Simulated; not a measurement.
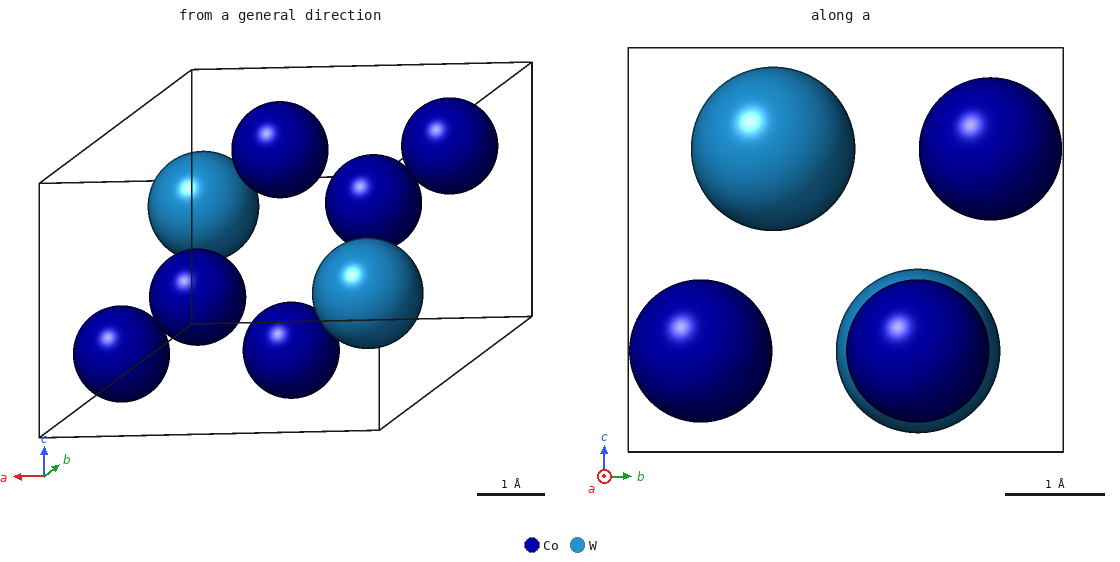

This spheres-only model is shown from a general direction and along the a axis. Lines trace the edges of the conventional unit cell.

The cell is given by a = 5.10 Å, b = 5.10 Å, c = 4.10 Å, α = 90.00°, β = 90.00°, γ = 120.00°.

Q: Which compound is drawn?

A: Co3W. The cell holds 6 Co, 2 W, counting shared atoms by their share.

Q: State the space group and its number.

A: P6_3/mmc (No. 194), with Co on 6h and W on 2c.

Provenance: a structure as deposited in the Crystallography Open Database, scaled to 98.9 % of the listed volume; not relaxed. A calculation with the program used it as input.

At this level of theory the cell isn't at rest (force components up to 0.8 eV/Å), so its distances can differ from those at equilibrium, the more so the softer the solid.

Run time: the run behind this (8 atoms in its input) took 86 s (wall time) on one thread (processor not recorded). The program was a development build.
